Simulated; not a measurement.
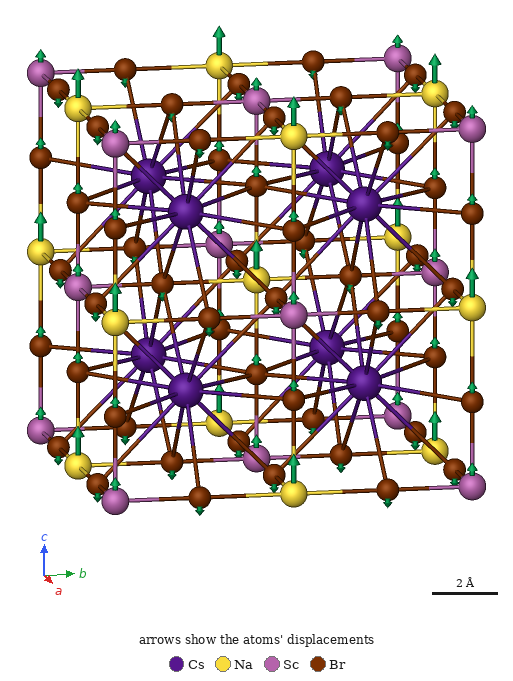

Phonons of a crystal of Cs₂NaScBr₆, at the zone centre. The optical levels lie at 9 (×3), 34 (×3), 37 (×3), 51 (×3), 83 (×3), 86 (×3), 118 (×2), 139 (×3), 170, 226 (×3) cm⁻¹. One mode is drawn. The green arrows are the displacements of the atoms (eigenvector over the root of the mass), of arbitrary overall length and sign. The picture is a ball-and-stick view of the conventional cell (4 times the calculation's cell), seen slightly off an axis. Lengths and directions refer to the drawn axes.

Computed with DFT PBE, scalar-relativistic, plane waves, PAW. (plane-wave cutoff 420 eV; k-point mesh 4 × 4 × 4; occupations gaussian; smearing width 0.05 eV; no spin polarisation)

Frequencies are those without the non-analytic (LO–TO) term.

### To which level does it belong?

The level at 86 cm⁻¹. This is the T₁u mode (triply degenerate; one member of the set is drawn), optical level 6 of 10, counted from below, infrared-active by symmetry. The Cs atoms hardly move; all motion is along c; it mainly bends the Br–Cs, Br–Na, Br–Sc bonds; the kinetic energy is shared as Br 64 %, Na 26 %, Sc 10 %.

The PBE phonon run behind this needed 34 s of wall time on 2 threads of Intel Xeon 6975P-C (Granite Rapids), with a peak memory of 0.87 GiB. Command: `dft run input.yaml --threads 2 --pin off --max-ram 5120MiB --backend cpu --events-out ev --progress --plain --runs-dir out`. The host was shared, so the time is rough. The program was a development build.
